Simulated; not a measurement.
System: Se, space group P3_121 (No. 152).

Input file:
```
crystal:
  lattice:
    - [4.5257156281, 0.0, 0.0]
    - [-2.2628578141, 3.9193847043, 0.0]
    - [0.0, 0.0, 5.0436524507]
  atoms:
    - { symbol: Se, position: [0.2185979024, 0.0, 0.3333333333] }
    - { symbol: Se, position: [0.0, 0.2185979024, 0.6666666667] }
    - { symbol: Se, position: [0.7814020976, 0.7814020976, 0.0] }
basis:
  ecutwfc: 420
kpoints:
  mp_grid: { grid: [6, 6, 6] }
hamiltonian:
  xc: pbe
scf:
  occupations: { method: fixed }
output:
  eigenvalues: true
phonons:
  method: dfpt
  dielectric: true
  rigid_motions: translations
  eigenvectors: true
```

Run as:
```bash
dft run input.yaml --threads 1 --pin off --max-ram 3072MiB --backend cpu --events-out ev --progress --plain --runs-dir out
```

How it was computed, with an electronic-structure code: optical phonons of an insulator on the approach to the zone centre along x, y and z with the field of polar modes, imaginary frequencies are negative; plane waves with PAW datasets. Level: PBE, no spin polarisation.

```csv
setting,value
wave cutoff,420 eV
k mesh,6×6×6
occupations,fixed
pressure,0 GPa
```

Predict the polar optical modes, transverse and longitudinal, for each direction of approach to the zone centre.

Along x the polar lines lie at 85.9, 127.2, 132.0 cm⁻¹; along y the polar lines lie at 85.9, 127.2, 132.0 cm⁻¹; along z the polar lines lie at 90.1, 127.2 cm⁻¹ (lines above 2 % of the strongest).

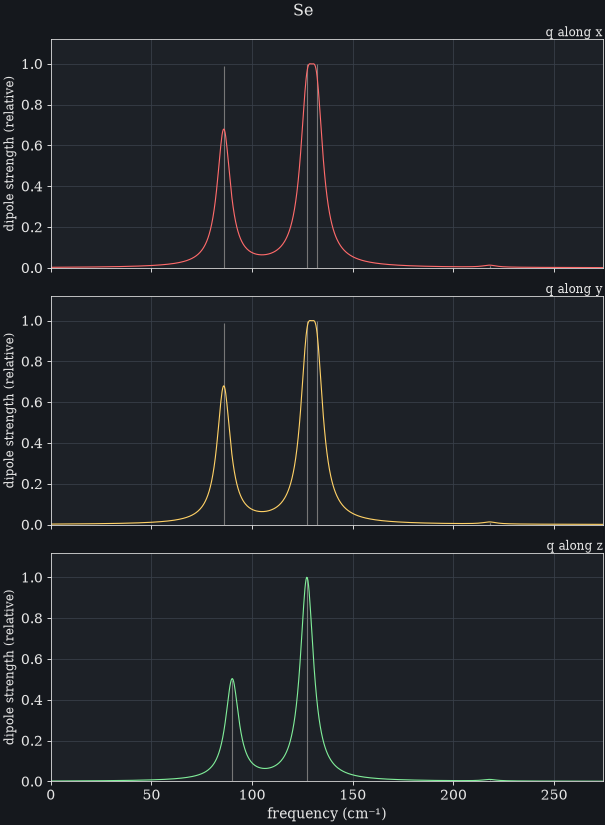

Lines are broadened by Lorentzians of 8 cm⁻¹ full width; each panel is scaled to its strongest line.

Caveats: response not fully shown to be converged on the k mesh; weakly bound, no dispersion correction.

Cost: the PBE phonon run behind this took 12 min of wall time on one thread of Intel Xeon at 2.5 GHz (Skylake/Cascade Lake), with a peak memory of 1.6 GiB. The host was shared, and the program was a development build.
